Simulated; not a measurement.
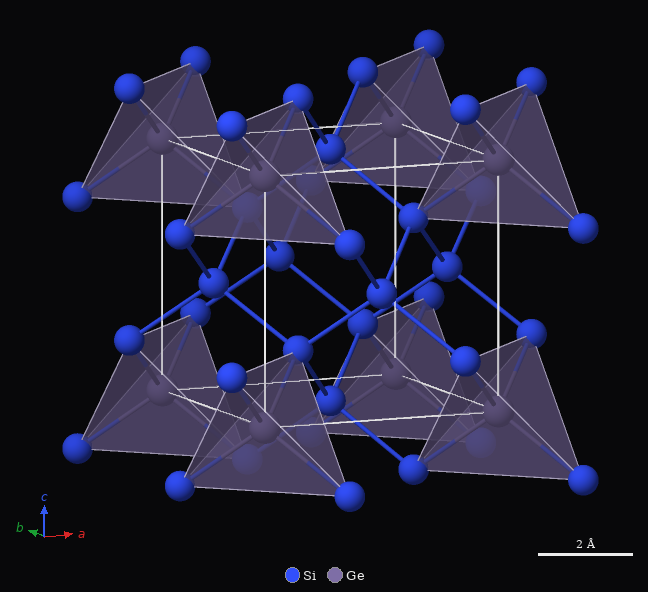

Shown here is a polyhedral view of the crystal, taken slightly off an axis. The conventional unit cell is outlined; an atom on or near a face, edge or corner is repeated at each equivalent position. A few atoms beyond the faces are included.

Si₇Ge, space group P-43m (No. 215), a = 5.468 Å, b = 5.468 Å, c = 5.468 Å, α = 90.00°, β = 90.00°, γ = 90.00°. It derives from a structure listed in the Materials Project. Earlier steps of the study, as a rule a relaxation of our own, may have changed the cell and positions, so they can lie some per cent off the listed ones. An electronic-structure calculation with the program was run on it.

This one geometry was computed with an electronic-structure code (DFT, plane waves, PAW) at five levels of theory: HSE06, PBE with spin-orbit coupling, PBE0, r2SCAN and PBE. It was relaxed beforehand with r2SCAN.

Q: Which level gives the highest pressure at this volume, and what does that say about its equilibrium volume?

A: Highest: PBE with spin-orbit coupling (1.6 GPa) and PBE (1.6 GPa), which points to the largest equilibrium volume. Lowest, with the smallest volume: HSE06 (-0.1 GPa), PBE0 (-0.3 GPa) and r2SCAN (0.0 GPa). Levels within 0.5 GPa of each other can't be told apart.

Q: How does the band gap change with the level of theory?

A: PBE with spin-orbit coupling: a gap of 0.38 eV, direct; PBE: a gap of 0.41 eV, direct; r2SCAN: a gap of 0.59 eV, direct; HSE06: a gap of 0.96 eV, direct; PBE0: a gap of 1.60 eV, direct.

Q: Collect the results in a table.

A:
| level | cutoff (eV) | k-mesh of the run's cell | gap (eV) | pressure (GPa) |
| --- | --- | --- | --- | --- |
| HSE06 | 420 | 4×4×4 | 0.96 | -0.1 |
| PBE with spin-orbit coupling | 420 | 6×6×6 | 0.38 | 1.6 |
| PBE0 | 420 | 4×4×4 | 1.60 | -0.3 |
| r2SCAN | 500 | 6×6×6 | 0.59 | 0.0 |
| PBE | 420 | 6×6×6 | 0.41 | 1.6 |

Gaps are taken on the k-mesh or band path of each run.

Time and hardware: 5 timed runs behind this (inputs of 8 atoms) took 7.7 s to 1.8 min of wall time each (median 23 s), on 4 threads of Intel Xeon Platinum 8259CL (Skylake/Cascade Lake). Of these: PBE band structure, 7.7 s; r2SCAN single point, 8.6 s; PBE0 single point, 99 s; HSE06 single point, 1.8 min. Launch command: `dft run input.yaml --threads 4 --pin off --max-ram 5529MiB --backend cpu --events-out ev --progress --plain --runs-dir out`. This isn't a like-for-like benchmark. The hosts were shared with other jobs. The program was a development build.
